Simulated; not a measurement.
**Single-point calculation, with input and output: CaIrSi3**

- system: CaIrSi3 (I4mm, 5 atoms in the cell)
- method: DFT PBE, scalar-relativistic, plane waves, PAW, no spin polarisation

The structure derives from a Materials Project entry. Figures and captions count atoms from 1; the log counts them from 0 in places.

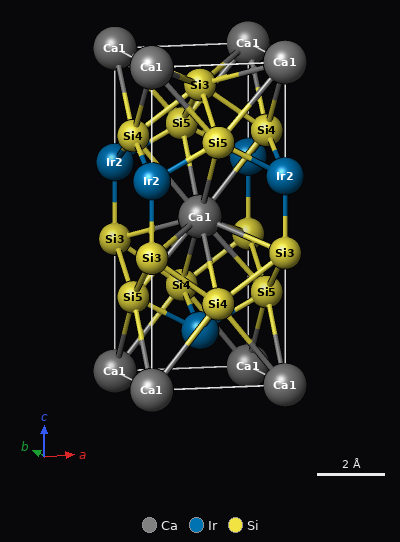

**Figure 1.** The input geometry (ball-and-stick view of the cell 2 times as large as that of the calculation, set on its symmetry axes, seen slightly off an axis; atoms are numbered from 1 in the order of the input). An atom can appear more than once, as a periodic image.

### Input file
```yaml
crystal:
  lattice:
    - [-2.0945031839, 2.0945031839, 4.9432821661]
    - [2.0945031839, -2.0945031839, 4.9432821661]
    - [2.0945031839, 2.0945031839, -4.9432821661]
  atoms:
    - { symbol: Ca, position: [0.99997465, 0.99997465, 0.0] }
    - { symbol: Ir, position: [0.64711824, 0.64711824, 0.0] }
    - { symbol: Si, position: [0.40895194, 0.40895194, 0.0] }
    - { symbol: Si, position: [0.25904259, 0.75904259, 0.5] }
    - { symbol: Si, position: [0.75904259, 0.25904259, 0.5] }
basis:
  ecutwfc: 420
  ecutrho_ratio: 4
kpoints:
  mp_grid: { grid: [8, 8, 8] }
hamiltonian:
  xc: pbe
scf:
  occupations: { method: gaussian, width: 0.05 }
output:
  forces: true
  stress: true
  eigenvalues: true
```

Hardware: 4 threads of Arm Neoverse V1, 24 GiB of memory available, shared host.

Command:
```bash
dft run input.yaml --threads 4 --pin off --max-ram 8192MiB --backend cpu --events-out ev --progress --plain --runs-dir out
```

### Log
```
Engine: dft, aarch64-unknown-linux-gnu
Pseudopotentials: kind: paw
Pseudopotential: Ca, paw, valence charge 10, recommended cutoff 420 eV (normal), Ca.paw
Pseudopotential: Ir, paw, valence charge 17, recommended cutoff 420 eV (normal), Ir.paw
Pseudopotential: Si, paw, valence charge 4, recommended cutoff 420 eV (normal), Si.paw
Functional definition: PBE
  parameter kappa = 0.804
  parameter beta = 0.06672455060314922
  exchange = pbe_x(kappa = kappa, mu = beta*pi^2/3)
  correlation = pbe_c(beta = beta)
Crystal: 5 atoms, lattice volume = 86.744 Å³
Basis set: ecut = 420 eV, 1661 PW (Γ), exchange–correlation on 80×80×80 points (8 copies of the dense FFT grid, shifted against one another)
Bands: 25, of which v1, the nominal top of the filled ones, is band 20 counted from 1 (19 counted from 0)
Symmetry: 8 space group operations
Space group: I4mm (ITA 107), of the structure as read, at distance tolerance 4.4e-5 Å
k-points: 59 of 512 (time reversal used)
Non-local potential: Ca, projectors of the file, l = 0: 3, l = 1: 2, l = 2: 2
Non-local potential: Ir, projectors of the file, l = 0: 3, l = 1: 2, l = 2: 2, l = 3: 1
Non-local potential: Si, projectors of the file, l = 0: 2, l = 1: 2, l = 2: 2
PAW form: soft (Blöchl's): semilocal exchange-correlation on the pseudo side does not see the compensation charge
PAW one-centre angular grid: Ca, 110 points (default); XC on 64 Gauss nodes
PAW one-centre angular grid: Ir, 590 points (default); XC on 64 Gauss nodes
PAW one-centre angular grid: Si, 110 points (default); XC on 64 Gauss nodes
Initial density: superposition of atomic densities (neutral atoms: chi_scale 0, normalization atom), corrected by the library's trained network
Initial wavefunctions: pseudopotential atomic-orbital guess
Functional: x = pbe(κ = 0.804, μ = 0.2195149727645171), c = pbe(β = 0.06672455060314922)
SCF iter   1: F=—  HF=-15662.728667 eV  |F-HF|=—  |Δ(HF+E_count)|=         —  Δρ=3.84e-3  dr2=2.03e-2  ethr=1.77e-3  ⟨swp⟩=7.5  Hψ=7901  notcnv=0
preconditioner: auto → Kerker (q_TF=auto, 2.388 Å⁻¹)  [metal: Δε(μ)=0.046 eV  Ē_g=7.206 eV  σ=0.050 eV  W_gap=0.48  n_scr=14 (ndim 8)  ℏωp=19.1 eV  f_vac=0.000  D(μ)=1.56/eV (n_scr^D=10)]
SCF iter   2: F=—  HF=-15662.726678 eV  |F-HF|=—  |Δ(HF+E_count)|=   1.99e-3  Δρ=2.21e-3  dr2=7.01e-3  ethr=5.22e-5  ⟨swp⟩=1.3  Hψ=1971  notcnv=0  defer=7
SCF iter   3: F=—  HF=-15662.725466 eV  |F-HF|=—  |Δ(HF+E_count)|=   1.21e-3  Δρ=7.67e-4  dr2=1.26e-3  ethr=1.80e-5  ⟨swp⟩=2.4  Hψ=2272  notcnv=0  defer=7
SCF iter   4: F=—  HF=-15662.725241 eV  |F-HF|=—  |Δ(HF+E_count)|=   2.26e-4  Δρ=2.47e-4  dr2=5.52e-5  ethr=3.24e-6  ⟨swp⟩=2.0  Hψ=1865  notcnv=0  defer=8
SCF iter   5: F=—  HF=-15662.725237 eV  |F-HF|=—  |Δ(HF+E_count)|=   3.22e-6  Δρ=7.15e-5  dr2=1.14e-5  ethr=1.41e-7  ⟨swp⟩=2.2  Hψ=2062  notcnv=0  defer=13
SCF iter   6: F=—  HF=-15662.725236 eV  |F-HF|=—  |Δ(HF+E_count)|=   1.80e-6  Δρ=1.50e-5  dr2=1.81e-7  ethr=2.93e-8  ⟨swp⟩=2.2  Hψ=1953  notcnv=0  defer=13
SCF iter   7: F=-15662.725235 eV  HF=-15662.725236 eV  |F-HF|=4.60e-9  |Δ(HF+E_count)|=   9.76e-9  Δρ=3.44e-6  dr2=1.58e-8  ethr=2.56e-10  ⟨swp⟩=8.6  Hψ=6544  notcnv=0
SCF 1 converged in 7 iterations: F = -15662.725235 eV  dr2 = 1.58e-8
  greatest PAW one-centre occupation: 1.000 electrons in one spin orbital (limit 2), on the Ir atom at site 1 (counted from 0), in its partial waves of l = 0
SCF converged after 7 iterations
Free energy (F): -15662.725235 eV
Harris-Foulkes:  -15662.725236 eV  (|F-HF|=4.60e-9)
Internal energy: -15662.723199 eV  (E = F + TS)
E sigma→0 (E₀):  -15662.724217 eV
Entropy (-TS):   -0.002037 eV (-0.407 meV/atom)
Fermi energy:    11.582854 eV
--- Per-component energies (eV) ---
  E_band       = -338.492087
  E_kinetic    = 1028.836207
  E_local      = -2936.666977  (includes V_loc(G=0)·N_el)
  E_nonlocal   = 212.374556
  E_hartree    = 1138.934313
  E_xc         = -574.926998
  E_vxc        = -617.116014  (∫ρ·V_xc dr)
  E_paw        = -11619.682245  (= ΣΔE_a)
  E_vpaw       = -303.788410  (= ΣTr[D̂ρ^β])
  E_aug_tail   = 0.000078  (compensation charges beyond the density's cutoff)
  E_ewald      = -2911.592134
  E_smearing   = -0.002037  (= −TS)
  E_closure    = 0.000000  (closes the sum)
  Σ components = -15662.725235   (vs F -15662.725235, Δ=0.00e0)
--- Forces (eV/Å), atoms counted from 1 ---
  atom   1  Ca    -0.00000000     0.00000000    -0.02240513
  atom   2  Ir     0.00000000    -0.00000000    -0.11170965
  atom   3  Si    -0.00000000    -0.00000000     0.01698961
  atom   4  Si    -0.00000000     0.00000000     0.05852659
  atom   5  Si     0.00000000     0.00000000     0.05852659
  max |Σ_I F_I| component: 7.20e-5 eV/Å
--- Stress (GPa, compression-positive) ---
        1.675943       0.000000      -0.000000
        0.000000       1.675943      -0.000000
       -0.000000       0.000000       1.597584
  P = ⅓ Tr σ = 1.6498 GPa (16.498 kbar)
--- Band table (eV; the first three rows and the last of 59) ---
  k-point 0: bands = ["-80.4107", "-37.3736", "-37.3487", "-37.3487", "-28.8564", "-9.9656", "-9.8839", "-9.8839", "-0.3970", "4.9033", "5.2066", "6.5050", "6.5050", "7.4015", "8.8096", "9.0211", "9.2085", "10.4168", "10.4168", "12.1819", "12.1819", "12.4610", "14.6283", "15.5904", "16.0404"]
  k-point 1: bands = ["-80.4107", "-37.3735", "-37.3491", "-37.3491", "-28.8557", "-9.9636", "-9.8927", "-9.8905", "-0.1395", "4.7249", "4.9578", "6.1883", "6.7039", "7.7084", "8.4406", "8.8538", "9.4365", "10.5220", "10.7840", "11.2520", "11.8186", "13.2010", "14.9857", "15.1125", "16.0257"]
  k-point 2: bands = ["-80.4107", "-37.3732", "-37.3501", "-37.3500", "-28.8541", "-9.9594", "-9.9111", "-9.9065", "0.5966", "3.9639", "4.8667", "5.9226", "7.0757", "7.5656", "8.0329", "8.6560", "9.5551", "9.7489", "10.3430", "10.8955", "12.9627", "14.2463", "14.8480", "15.8347", "15.8659"]
  k-point 58: bands = ["-80.4107", "-37.3736", "-37.3487", "-37.3487", "-28.8562", "-9.9777", "-9.8843", "-9.8843", "0.1793", "3.2545", "5.0065", "6.8820", "6.8820", "6.9852", "8.8652", "9.1342", "9.1342", "10.0490", "11.2621", "13.5766", "13.5766", "14.1662", "14.3176", "15.1913", "15.5948"]
```

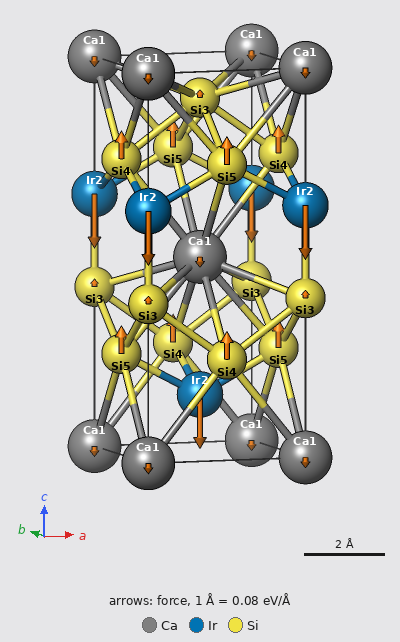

**Figure 2.** Forces on the atoms as orange arrows (ball-and-stick view of the cell 2 times as large as that of the calculation, set on its symmetry axes, seen slightly off an axis; atoms are numbered from 1 in the order of the input). The largest act on Ir2 (0.11 eV/Å); Si4, Si5 (0.06 eV/Å). The geometry is not a stationary point of this energy.

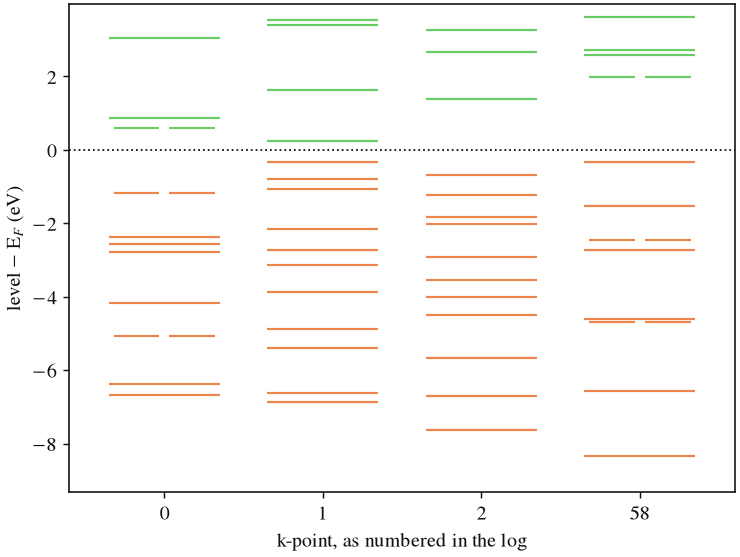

**Figure 3.** Kohn–Sham levels near the Fermi level (dotted) at the few k-points that the log prints; levels within 0.02 eV of each other stand side by side. The system is metallic on the full mesh.

### Summary

| quantity | value |
| --- | --- |
| outcome | converged |
| space group (tolerance 0.01 Å) | I4mm (107) |
| electrons treated | 39 |
| free energy | −15662.7252 eV |
| Fermi energy | 11.583 eV |
| gap on the k-point mesh | none (metallic) |
| pressure | 1.65 GPa |
| largest force (length of the vector) | 0.112 eV/Å |
| wall time | 3.9 s (CPU time 15 s) |
| peak memory | 0.42 GiB |

Spin–orbit coupling is left out, which matters for Ir.
